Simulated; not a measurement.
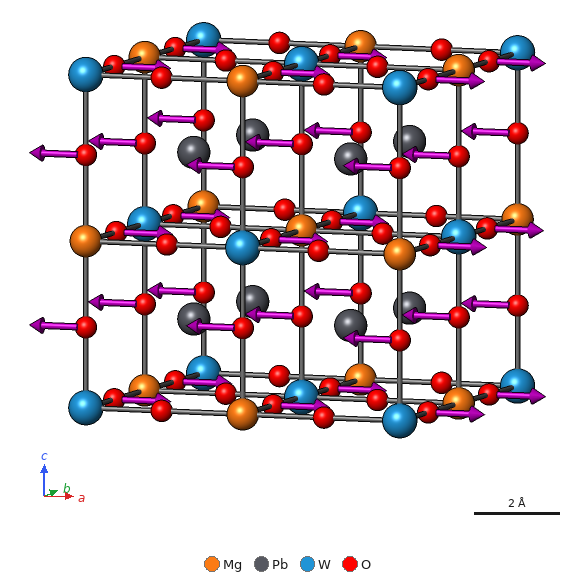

Normal modes of a crystal of MgPb$_{2}$WO$_{6}$, space group Fm-3m (No. 225), at the zone centre. The optical levels lie at 135i (×3), 63i (×3), 40 (×3), 196 (×3), 232 (×3), 351 (×3), 378 (×3), 598 (×2), 621 (×3), 838 cm⁻¹. One mode is drawn. Displacements are drawn as purple arrows; their common scale and sign are arbitrary. Style: ball-and-stick. Shown: the conventional cell (4 times the calculation's cell), slightly off an axis. Lengths and directions refer to the drawn axes. Only the shorter bonds are drawn.

These are results of DFT PBEsol, scalar-relativistic, plane waves, PAW, not measurements. Set-up: plane-wave cutoff 420 eV; k-point mesh 6 × 6 × 6; occupations gaussian; smearing width 0.05 eV; no spin polarisation.

Frequencies are those without the non-analytic (LO–TO) term.

Which of these frequencies is the drawn mode's?

The level at 196 cm⁻¹. This is the T₂u mode (triply degenerate; one member of the set is drawn), optical level 4 of 10, counted from below (2 lower levels are imaginary, so the structure is unstable), silent by symmetry (neither infrared- nor Raman-active). The Mg and Pb and W atoms stay at rest; atoms of one kind move against one another, with no net shift of their sublattice.

The PBEsol phonon run behind this took 58 s (wall time) on 2 threads of Arm Neoverse V2, with a peak memory of 0.66 GiB. Launch command: `dft run input.yaml --threads 2 --pin off --max-ram 5120MiB --backend cpu --events-out ev --progress --plain --runs-dir out`. The host was shared, and the program was a development build.
